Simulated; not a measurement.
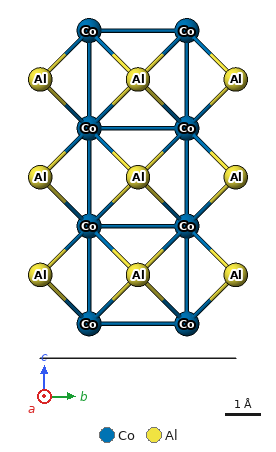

A slab of composition Al3Co4 (cut from the Pm-3m phase), before the constrained relaxation. A ball-and-stick model of the 2 × 2 repeat of the cell, outlined in the plane, without the vacuum, seen along the a axis.

Case: clean slab, lower half held. The slab is the (1 0 0) face of AlCo. 3 atoms are held fixed.

Level of theory: DFT PBEsol, scalar-relativistic, plane waves, PAW.

Input
```yaml
crystal:
  lattice:
    - [2.822585536, 0.0, 0.0]
    - [0.0, 2.822585536, 0.0]
    - [0.0, 0.0, 25.4677566081]
  atoms:
    - { symbol: Co, position: [0.5, 0.5, 0.3337553492] }
    - { symbol: Al, position: [0.0, 0.0, 0.3891702328] }
    - { symbol: Co, position: [0.5, 0.5, 0.4445851164] }
    - { symbol: Al, position: [0.0, 0.0, 0.5] }
    - { symbol: Co, position: [0.5, 0.5, 0.5554148836] }
    - { symbol: Al, position: [0.0, 0.0, 0.6108297672] }
    - { symbol: Co, position: [0.5, 0.5, 0.6662446508] }
basis:
  ecutwfc: 420
kpoints:
  mp_grid: { grid: [10, 10, 1] }
hamiltonian:
  xc: pbesol
scf:
  occupations: { method: gaussian, width: 0.1 }
output:
  forces: true
  eigenvalues: true
  write_density: true
  write_potential: true
  elf: true
  volumetric_format: npy
relax:
  adjacent_minimum: "off"
  f_tol: 0.03
  max_steps: 70
  constraints: [{ sites: [0, 1, 2] }]
efield:
  axis: 3
  dipole_correction: true
  ramp_width: 0.04
```

Command:
```bash
dft run input.yaml --threads 2 --pin off --max-ram 5120MiB --backend cpu --events-out ev --progress --plain --runs-dir out
```

> Predict the outcome.

The largest move is that of Co7, 0.13 Å along the normal (−c). By element the largest moves are Co 0.13 Å, Al 0.02 Å. The lattice vectors keep their values. Among the contacts that change: Co5–Co7 2.823 → 2.726 Å, Al6–Co7 2.444 → 2.361 Å, Co5–Al6 2.444 → 2.475 Å, Co3–Co5 2.823 → 2.792 Å. Over 2 accepted moves (3 points after the start) the energy falls by 59.2 meV per cell of the calculation. Largest force component left free by the constraints: 0.89 eV/Å at the start, 0.029 eV/Å at the end. 1 step only repeated the SCF at the same geometry. The run took 86 s on 2 threads of Intel(R) Xeon(R) Processor @ 2.50GHz (Skylake/Cascade Lake) (shared host), peak memory 0.54 GiB.

The end point in the same view:

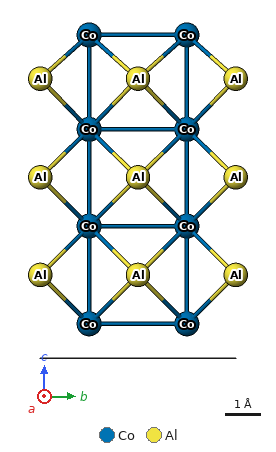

Limits of the set-up: an element that often carries a moment was run without spin polarisation.
